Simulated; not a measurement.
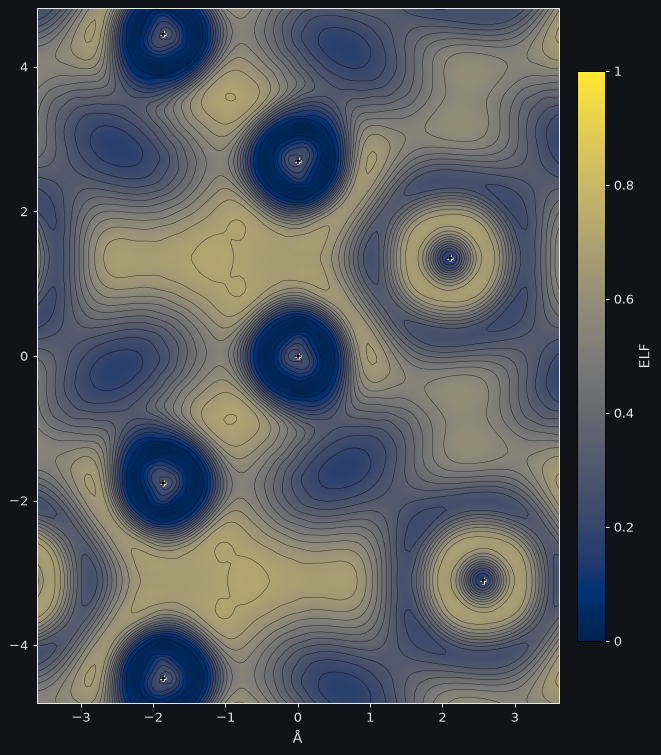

The electron localisation function on a plane through atoms (crosses mark nuclei in the plane).

Method: DFT, PBE, plane-wave PAW, default files, scalar-relativistic.

Candidates:
A. Al$_{6}$Ru, a = 7.46 Å, b = 6.52 Å, c = 8.91 Å, α = 90.00°, β = 90.00°, γ = 90.00°. Space group Cmcm; a structure from a database of computed crystals, not necessarily the ambient phase; computed pressure about 3 GPa in this cell; computed without spin polarisation.
B. SiC, a = 3.07 Å, b = 3.07 Å, c = 5.05 Å, α = 90.00°, β = 90.00°, γ = 120.00°. Space group P6₃mc; a structure from a database of computed crystals, not necessarily the ambient phase; computed pressure about 4 GPa in this cell.
C. Ti$_{6}$O, a = 5.11 Å, b = 5.11 Å, c = 9.45 Å, α = 90.00°, β = 90.00°, γ = 120.00°. Space group P-31c; a structure from a database of computed crystals, not necessarily the ambient phase; computed without spin polarisation.

> Which system is this?

Candidate A: Al$_{6}$Ru on the (100) plane of the conventional cell, which holds Al and Ru. Al–Ru (2.50 Å): the ELF is about 0.45 at the midpoint. Al–Al (2.56 Å): the ELF peaks at about 0.70 between the atoms.

Timing: 3 timed runs behind this (inputs of 4 to 14 atoms) took 4.8 to 29 s of wall time each, on one thread of AMD EPYC 7R43 (Zen 3) or Intel Xeon 6975P-C (Granite Rapids). Launch command: `dft run input.yaml --threads 1 --pin off --max-ram 2560MiB --backend cpu --events-out ev --progress --plain --runs-dir out`. The hosts were shared, so the times are rough. The program was a development build.
